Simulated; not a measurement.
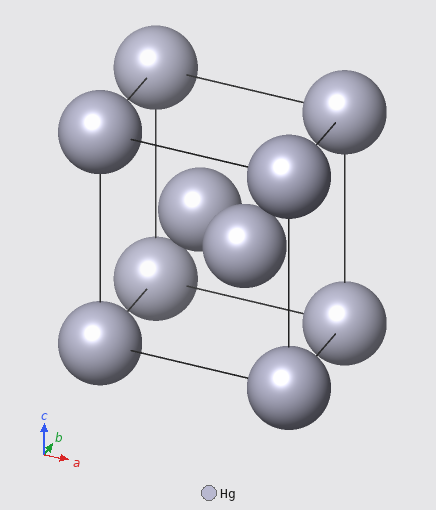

Shown here is a spheres-only view of the crystal, taken slightly off an axis. Atoms at the boundary of the conventional unit cell (the box) are drawn once for each face, edge or corner they touch.

Edges and angles: a = 4.54 Å, b = 4.54 Å, c = 3.87 Å, α = 90.00°, β = 90.00°, γ = 120.00°.

How many atoms count towards one cell?

3 (mercury), counting shared atoms by their share.

What space-group symmetry does the structure have?

P6/mmm (No. 191), with Hg on 2d and Hg on 1a.

The model was built from a structure as deposited in the Crystallography Open Database. Earlier steps of the study may have refined or changed the cell and positions. The program was used for an electronic-structure calculation on it.

At this level of theory the cell isn't at rest (compressed, at 13 GPa), so its distances can differ from those at equilibrium, the more so the softer the solid.

The PBE single point behind this (3 atoms in its input) took 1.9 s on one thread (processor not recorded). Launch command: `dft run input.yaml --threads 1 --pin off --max-ram 1331MiB --backend cpu --events-out ev --progress --plain --runs-dir out`. The program was a development build.
